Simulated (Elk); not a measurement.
Read the following structure.

```cif
data_structure
_symmetry_space_group_name_H-M 'P 1'
_symmetry_Int_Tables_number 1
_cell_length_a 4.2054
_cell_length_b 4.2054
_cell_length_c 4.2054
_cell_angle_alpha 90.000
_cell_angle_beta 90.000
_cell_angle_gamma 90.000
_cell_volume 74.37
loop_
_atom_site_label
_atom_site_type_symbol
_atom_site_fract_x
_atom_site_fract_y
_atom_site_fract_z
_atom_site_occupancy
Co1 Co 0.00000 0.00000 0.00000 1
O1 O 0.50000 0.00000 0.00000 1
Co2 Co 0.00000 0.50000 0.50000 1
O2 O 0.50000 0.50000 0.50000 1
Co3 Co 0.50000 0.00000 0.50000 1
O3 O 0.00000 0.00000 0.50000 1
Co4 Co 0.50000 0.50000 0.00000 1
O4 O 0.00000 0.50000 0.00000 1
```

Question: Characterise the structure given above.

Answer: The material is CoO. The symmetry is that of Fm-3m (No. 225), on a face-centred cubic lattice. This arrangement goes by the name rock salt (NaCl type). Atoms per cell: 8 (4 Co, 4 O). About every Co there are six O in an octahedral arrangement at 2.10 Å. O is surrounded by six Co in an octahedral arrangement at 2.10 Å. The bonds build a three-dimensional framework.

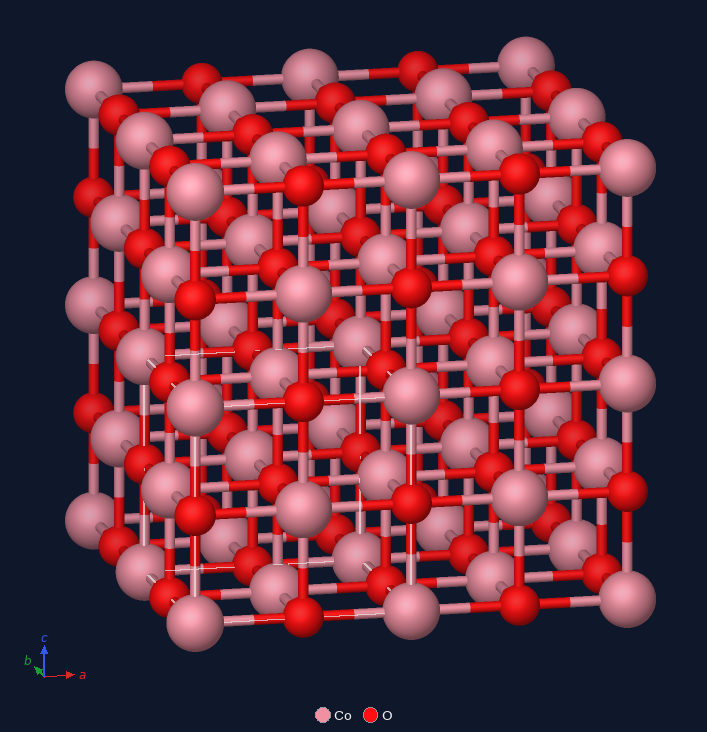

Structure drawing (ball-and-stick), viewed slightly off an axis. A block of 2×2×2 cells is shown, with one conventional unit cell in solid outline.

The cell started as a structure as deposited in the Crystallography Open Database. The cell was then strained or its atoms displaced on purpose. It was run through Elk as a DFT input.

The Elk run behind this (2 atoms in its input) took 3.6 min on one thread of Arm Neoverse N1. Launch command: `OMP_NUM_THREADS=1 elk`. The host was shared with other jobs, which can slow a run.
